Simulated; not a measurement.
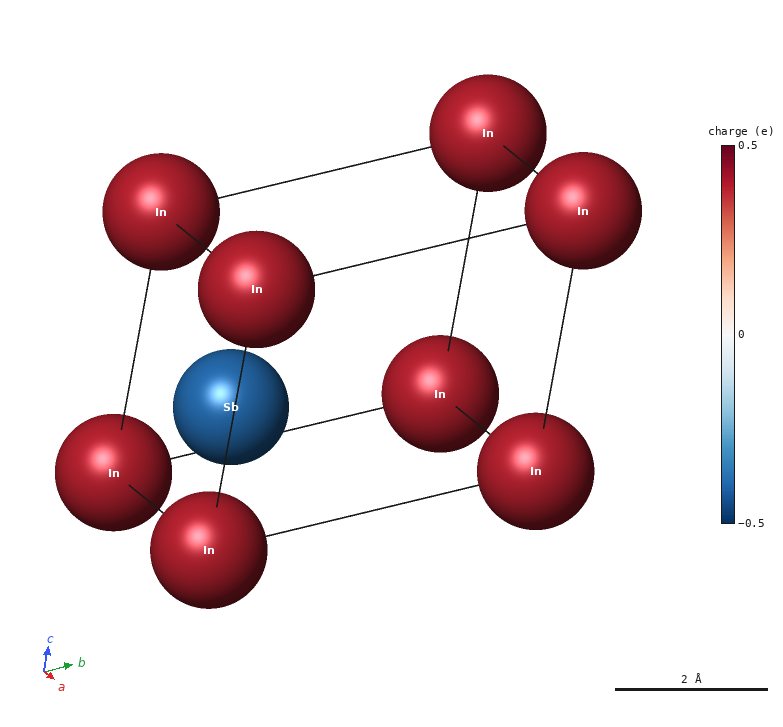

View slightly off an axis, drawn as a spheres-only model. The frame is the simulation cell; atoms at its boundary are shown with their periodic copies. The atoms of this InSb cell are coloured by their Bader charge.

Results below were computed with DFT LDA, scalar-relativistic, plane waves, PAW; the settings were E_cut = 420 eV, Brillouin-zone sampling on a 12×12×12 mesh, Gaussian smearing of 0.1 eV, no spin polarisation.

Who donates electrons here and who accepts them?

Answer. Most positive: In; most negative: Sb. Charges: about In +0.4 e; Sb -0.4 e.

Its origin is a structure as deposited in the Crystallography Open Database. Earlier steps of the study, as a rule a relaxation of our own, may have changed the cell and positions, so they can lie some per cent off the listed ones. It went into a calculation with the program.

A run of the LDA single point behind this (2 atoms in its input) took 74 s of wall time on one thread of Intel Xeon at 2.7 GHz, with a peak memory of 0.46 GiB. The host was shared, and the program was a development build.
